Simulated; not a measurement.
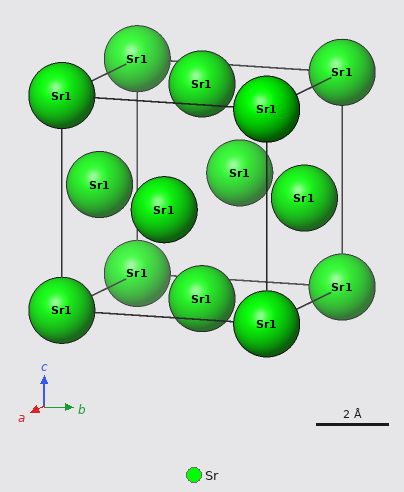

The structure as given in the input (spheres-only view of the cell 4 times as large as that of the calculation, set on its symmetry axes, seen slightly off an axis; atoms are numbered from 1 in the order of the input).

## Mending a single-point calculation on Sr

System: Sr (Fm-3m, 1 atom in the cell).
Method of run A: DFT, lda+u, plane waves, PAW.

The structure derives from an entry of the Crystallography Open Database. Text and figures count atoms from 1; the logs count them from 0 in places.

Input file, run A:
```yaml
crystal:
  lattice:
    - [0.0, 3.04235, 3.04235]
    - [3.04235, 0.0, 3.04235]
    - [3.04235, 3.04235, 0.0]
  atoms:
    - { symbol: Sr, position: [0.0, 0.0, 0.0] }
kpoints:
  mp_grid: { grid: [10, 10, 10] }
  band_path:
    path:
      - [0.0, 0.0, 0.0]
      - [0.5, 0.0, 0.5]
      - [0.625, 0.25, 0.625]
      - [0.375, 0.375, 0.75]
      - [0.0, 0.0, 0.0]
      - [0.5, 0.5, 0.5]
      - [0.5, 0.25, 0.75]
      - [0.5, 0.0, 0.5]
    npoints: 5
scf:
  occupations: { method: fermi_dirac, width: 0.08 }
  max_iter: 50
hamiltonian:
  xc: lda+u
  pseudopotentials: { kind: paw }
output:
  forces: true
  stress: true
  eigenvalues: true
  efg: { contact_densities: true }
```

Command:
```bash
dft run input.yaml --threads 1 --pin off --max-ram 2048MiB --backend cpu --events-out ev --progress --plain --runs-dir out
```

Hardware: 1 thread of Intel Xeon (Sapphire Rapids), 10 GiB of memory available, shared host.

Output (run A):
```
Error: YAML parse error: error: line 25 column 7: hamiltonian.xc: unknown variant `lda+u`, expected one of `lda`, `lda-pw`, `pw92`, `pbe`, `pbesol`, `rpbe`, `revpbe`, `blyp`, `pbe0`, `revpbe0`, `b3lyp`, `b3lyp5`, `hse06`, `wpbeh`, `hiss`, `lc_wpbe`, `cam_b3lyp`, `hf`, `r2scan`, `r2scanh`, `r2scan0`, `r2scan50`
  --> <input>:25:7
   |
23 |   max_iter: 50
24 | hamiltonian:
25 |   xc: lda+u
   |       ^ hamiltonian.xc: unknown variant `lda+u`, expected one of `lda`, `lda-pw`, `pw92`, `pbe`, `pbesol`, `rpbe`, `revpbe`, `blyp`, `pbe0`, `revpbe0`, `b3lyp`, `b3lyp5`, `hse06`, `wpbeh`, `hiss`, `lc_wpbe`, `cam_b3lyp`, `hf`, `r2scan`, `r2scanh`, `r2scan0`, `r2scan50`
26 |   pseudopotentials: { kind: paw }
27 | output:
   |
```

What should be changed in this input?

A setting was made wrong on purpose: an unknown functional (`hamiltonian.xc`). The program refused the input: “YAML parse error: error: line 25 column 7: hamiltonian.xc: unknown variant `lda+u`, expected one of `lda`, `lda-pw`, `pw92`, `pbe`, `pbesol`, `rpbe`, `revpbe`, `blyp`, `pbe0`, `revpbe0`, `b3lyp`, `b3lyp5`, `hse06`, `wpbeh`, `hiss`, `lc_wpbe`, `cam_b3lyp`, `hf`, `r2scan`, `r2scanh`, `r2scan0`, `r2scan50` --> …”

A run of the same system that converges differs from this input as follows (lines with − go, lines with + come):
```diff
-  max_iter: 50
-  xc: lda+u
+  xc: lda
```

Output, shortened to warnings, some set-up lines, iterations and results (run B):
```
Basis set: ecut = 420 eV, 1067 PW (Γ)
Symmetry: 48 space group operations
k-points: 47 of 1000
Initial density: superposition of atomic densities (neutral atoms: chi_scale 0, normalization atom), corrected by the library's trained network
[...]
SCF iter   1: F=—  HF=-3444.287201 eV  |F-HF|=—  |Δ(HF+E_count)|=         —  Δρ=3.23e-3  dr2=1.88e-3  ethr=1.77e-3  ⟨swp⟩=6.3  Hψ=3663  notcnv=0
SCF iter   2: F=—  HF=-3444.287434 eV  |F-HF|=—  |Δ(HF+E_count)|=   2.33e-4  Δρ=1.64e-3  dr2=6.19e-4  ethr=1.88e-5  ⟨swp⟩=2.1  Hψ=974  notcnv=0
SCF iter   3: F=—  HF=-3444.287532 eV  |F-HF|=—  |Δ(HF+E_count)|=   9.84e-5  Δρ=2.78e-4  dr2=4.16e-5  ethr=6.19e-6  ⟨swp⟩=2.8  Hψ=703  notcnv=0
SCF iter   4: F=—  HF=-3444.287519 eV  |F-HF|=—  |Δ(HF+E_count)|=   1.34e-5  Δρ=6.13e-5  dr2=1.11e-6  ethr=4.16e-7  ⟨swp⟩=2.2  Hψ=664  notcnv=0
SCF iter   5: F=-3444.287519 eV  HF=-3444.287519 eV  |F-HF|=2.77e-9  |Δ(HF+E_count)|=   4.94e-7  Δρ=4.82e-6  dr2=1.06e-8  ethr=1.11e-8  ⟨swp⟩=2.0  Hψ=490  notcnv=0
SCF iter   6: F=-3444.287519 eV  HF=-3444.287519 eV  |F-HF|=1.44e-10  |Δ(HF+E_count)|=   1.09e-9  Δρ=4.39e-7  dr2=1.58e-10  ethr=1.06e-10  ⟨swp⟩=3.6  Hψ=2335  notcnv=0
SCF 1 converged in 6 iterations: F = -3444.287519 eV  dr2 = 1.58e-10
NSCF: frozen V_eff on 36 k-points
SCF converged after 6 iterations
Free energy (F): -3444.287519 eV
Harris-Foulkes:  -3444.287519 eV  (|F-HF|=1.44e-10)
Internal energy: -3444.259426 eV  (E = F + TS)
E sigma→0 (E₀):  -3444.273473 eV
Entropy (-TS):   -0.028093 eV (-28.093 meV/atom)
Fermi energy:    4.704471 eV
--- Per-component energies (eV) ---
  E_band       = -140.008237
  E_kinetic    = 241.181683
  E_local      = -781.902846  (includes V_loc(G=0)·N_el)
  E_nonlocal   = 207.052570
  E_hartree    = 197.745622
  E_xc         = -168.942053
  E_vxc        = -158.355697  (∫ρ·V_xc dr)
  E_paw        = -2597.177085  (= ΣΔE_a)
  E_vpaw       = -43.474849  (= ΣTr[D̂ρ^β])
  E_aug_tail   = -0.000002  (compensation charges beyond the density's cutoff)
  E_ewald      = -542.511450
  E_core_change = 0.294135  (= ΣΔE_core)
  E_smearing   = -0.028093  (= −TS)
  E_closure    = 0.000000  (closes the sum)
  Σ components = -3444.287519   (vs F -3444.287519, Δ=0.00e0)
--- Forces (eV/Å), atoms counted from 1 ---
  atom   1  Sr     0.00000000    -0.00000000    -0.00000000
  max |Σ_I F_I| component: 1.38e-30 eV/Å
--- Stress (GPa, compression-positive) ---
       -1.553962       0.000000      -0.000000
        0.000000      -1.553962       0.000000
        0.000000       0.000000      -1.553962
  P = ⅓ Tr σ = -1.5540 GPa (-15.540 kbar)
--- PAW observables at the nuclei: V_zz in 10²¹ V/m², potentials from the cell's mean, atoms counted from 1 ---
  atom   1  Sr V_zz =    -0.000000   η = 0.0000   by run symmetry: forbidden
            electrostatic potential = -5503.666545 V   contact ρ = 399289.543671 e/Å³
```

The two runs side by side:

| quantity | run A | run B |
| --- | --- | --- |
| outcome | refused | converged |
| free energy per atom (eV) | – | −3444.2875 |
| pressure (GPa) | – | −1.55 |
| volume per atom (Å³) | – | 56.32 |
| largest force (eV/Å) | – | 0.000 |
| SCF iterations | – | 6 |
| irreducible k-points | – | 47 |
| plane waves at Γ | – | 1067 |

Notes on run B: The program warns: the field gradients leave out spin–orbit coupling.
